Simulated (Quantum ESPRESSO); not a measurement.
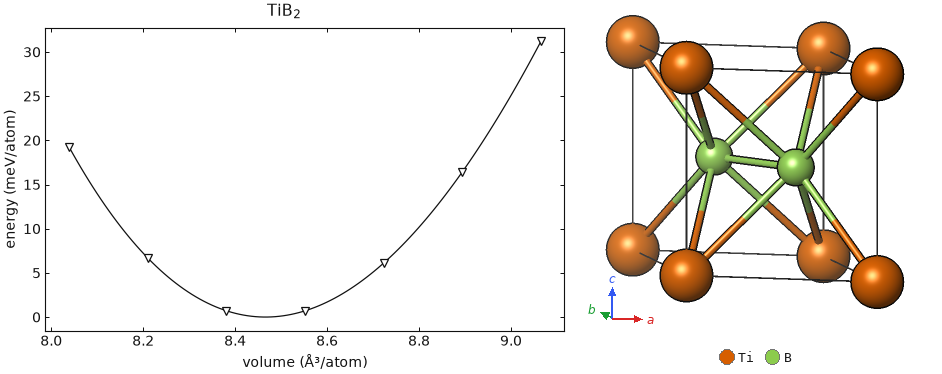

Plotted: energy against volume for TiB₂, space group P6/mmm (No. 191). The conventional cell is drawn beside the plot.

Cell as given: a = 3.029 Å, b = 3.029 Å, c = 3.228 Å, α = 90.00°, β = 90.00°, γ = 120.00°; 3 atoms.

Method: plane-wave DFT, no spin polarisation; energies at scaled volumes of the given cell, shape and fractions fixed, counted from the fit's minimum, third-order Birch-Murnaghan fit (Quantum ESPRESSO 7.5). Level: r2SCAN.

- k mesh: 8×8×6
- occupations: Fermi–Dirac
- smearing width: 0.05 eV
- potentials: SG15 PBE 1.2
- wave cutoff: 952.4 eV
- density cutoff: 3810 eV

This calculation gives: equilibrium volume 8.47 Å³/atom and bulk modulus 263 GPa.

Now Ti is replaced by Mg on all its sites, which gives MgB₂ in the same structure. What happens?

The equilibrium volume rises from 8.47 to 9.55 Å³/atom (+13 %) and the bulk modulus falls from 263 to 155 GPa (−41 %).

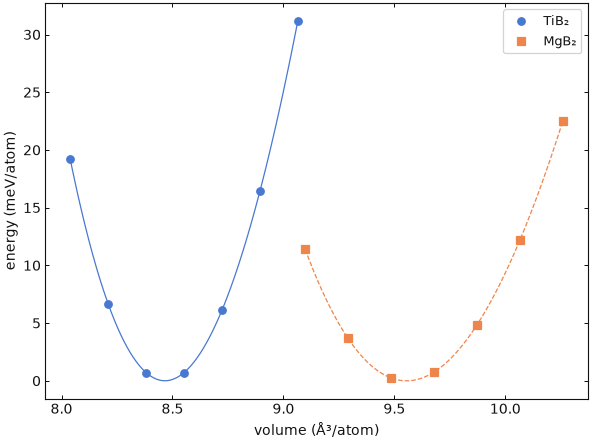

The two results together.

For both, limits of the calculation: potentials made for another functional; the atomic fractions, and in a volume scan the shape, are frozen while scaling, which makes layered, chain and framework solids too stiff.

V0 and the bulk modulus come from third-order Birch–Murnaghan fits.

Run times: of two timed runs behind this (r2SCAN equation of state; inputs of 3 atoms), the shorter took 9.1 min of wall time and the longer 13 min, on 2 MPI ranks of AMD EPYC 7R32 (Zen 2) or Intel Xeon 6975P-C (Granite Rapids). Launch command: `OMP_NUM_THREADS=1 mpirun -n 2 pw.x -nk 2 -in pw.in > pw.out`. The hosts were shared, so the times are rough.
